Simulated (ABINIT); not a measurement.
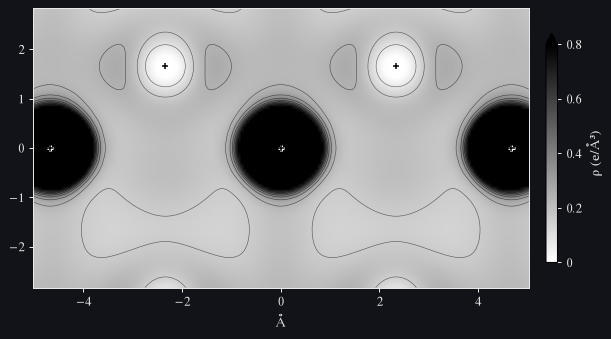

The valence electron density on a plane through atoms (crosses mark nuclei in the plane).

These are results of ABINIT 10.8.3, Kohn-Sham DFT of a periodic cell, PBE, JTH PAW PBE v2.0, not measurements.

Candidates:
A. TiAl, a = 2.87 Å, b = 2.87 Å, c = 4.68 Å, α = 90.00°, β = 90.00°, γ = 120.00°. Space group P-6m2; a cell that goes back to a database of computed crystals (as listed there, or changed since), not necessarily the ambient phase.
B. Cu3Pt, a = 3.71 Å, b = 3.71 Å, c = 3.71 Å, α = 90.00°, β = 90.00°, γ = 90.00°. Space group P1; not relaxed (largest force 1.2 eV/Å); computed pressure about 4 GPa in this cell.

Which system is this?

Answer. Candidate A: TiAl on the (110) plane of the conventional cell, which holds Ti and Al. Ti–Al (2.87 Å): the density is about 0.2 e/Å³ at the midpoint.

Of two timed runs behind this (PBE single point; inputs of 2 to 4 atoms), the shorter took 15 s of wall time and the longer 24 min, on one thread of Arm Neoverse V1 or Intel Xeon Platinum 8488C (Sapphire Rapids). The hosts were shared with other jobs, which can slow a run.
